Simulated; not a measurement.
Misses of the computed band gap against measured values for 6 crystals, in order of the measured value (1.10 to 7.83 eV). Calculated with an electronic-structure code for static lattices; spin-orbit coupling is off unless named.

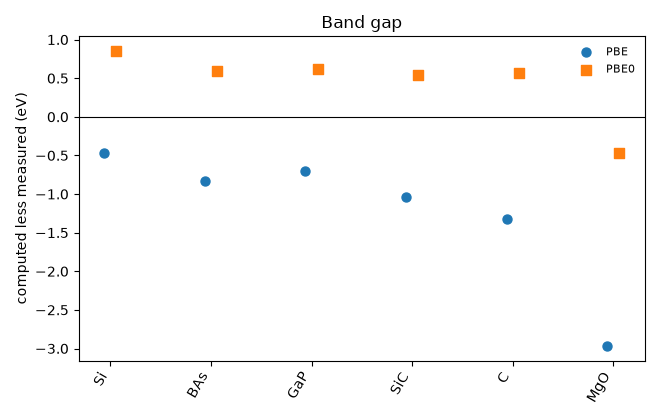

### Read the plot: how do the levels err?

PBE0 lies closest. Mean absolute errors: PBE0 0.61, PBE 1.22 eV; mean signed errors: PBE -1.22, PBE0 +0.45. The worst miss is PBE on MgO (-2.97). Measured values as reported or quoted in pmc:7200658, doi:10.1038/s41598-020-64415-4; arxiv:1111.5263; arxiv:0908.1581; arxiv:1810.01194; arxiv:1902.02958; arxiv:1911.04914.

Timing: 12 timed runs behind this (inputs of 2 atoms) took 3 s to 23 min of wall time each (median 21 s), on one thread of various AMD EPYC, Arm Neoverse and Intel Xeon processors. The hosts were shared, and the program was a development build.
